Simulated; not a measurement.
Input file:

```
crystal:
  lattice:
    - [3.8661453638, 0.0, 0.0]
    - [0.0, 3.8661453638, 0.0]
    - [0.0, 0.0, 3.8661453638]
  atoms:
    - { symbol: La, position: [0.5, 0.5, 0.5] }
    - { symbol: Al, position: [0.0, 0.0, 0.0] }
    - { symbol: O, position: [0.0, 0.0, 0.5] }
    - { symbol: O, position: [0.0, 0.5, 0.0] }
    - { symbol: O, position: [0.5, 0.0, 0.0] }
hamiltonian:
  xc: pbe
  pseudopotentials: { kind: paw }
  dispersion: d3bj
kpoints:
  mp_grid: { grid: [7, 7, 7] }
scf:
  occupations: { method: fermi_dirac, width: 0.05 }
output:
  forces: true
  stress: true
  eigenvalues: true
  write_density: true
  write_potential: true
  elf: true
  volumetric_format: npy
```

Command:

```sh
dft run input.yaml --threads 2 --pin off --max-ram 5120MiB --backend cpu --events-out ev --progress --plain --runs-dir out
```

Below, planes, directions and counts refer to the conventional cell (a = 3.87 Å, b = 3.87 Å, c = 3.87 Å, α = 90.00°, β = 90.00°, γ = 90.00°).

Space group Pm-3m; computed pressure about −11 GPa in this cell.

All numbers below come from an electronic-structure code Kohn-Sham DFT of a periodic cell, PBE with D3(BJ), built-in PAW.

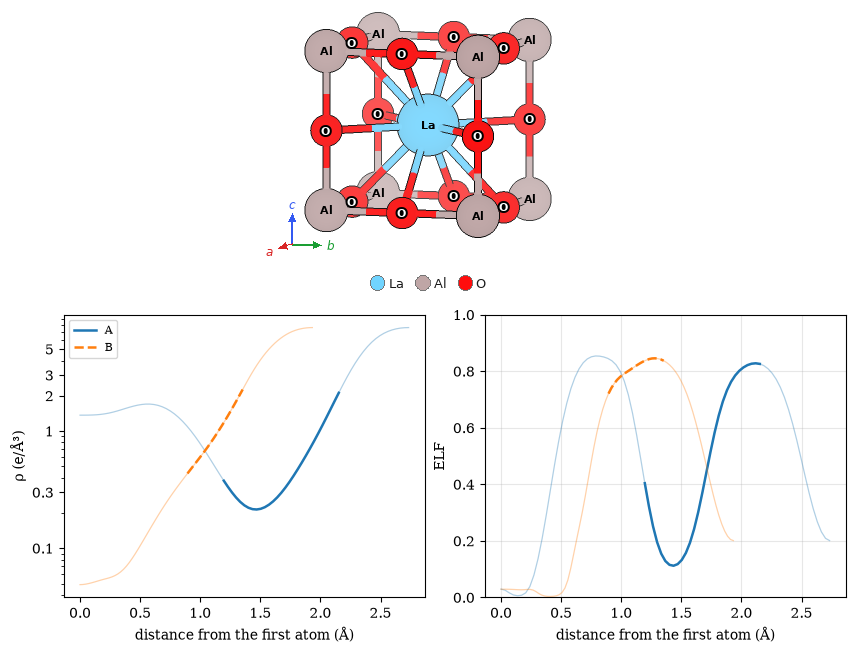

LaAlO3. Valence pseudo-density and ELF along straight lines between neighbouring atoms. Thin, pale parts lie inside the atomic spheres. The structure is drawn too.

The density is the valence pseudo-density of a PAW calculation; it isn't the true density close to the nuclei.

Which curve belongs to which contact (Al–O and La–O)? The first atom named is at distance zero.

Curve A: La–O (2.73 Å): the density is about 0.23 e/Å³ at the midpoint; the ELF is about 0.15 at the midpoint: a largely ionic contact. Curve B: Al–O (1.93 Å): ρ at the midpoint is about 0.54 e/Å³; the ELF peaks at about 0.85 in the valence shell of O, 0.7 Å from its nucleus, and is about 0.75 at the midpoint.

Cost: the PBE+D3(BJ) single point behind this (5 atoms in its input) needed 1.2 s on 2 threads of Arm Neoverse V1, with a peak memory of 0.34 GiB. The host was shared, so the time is rough. The program was a development build.
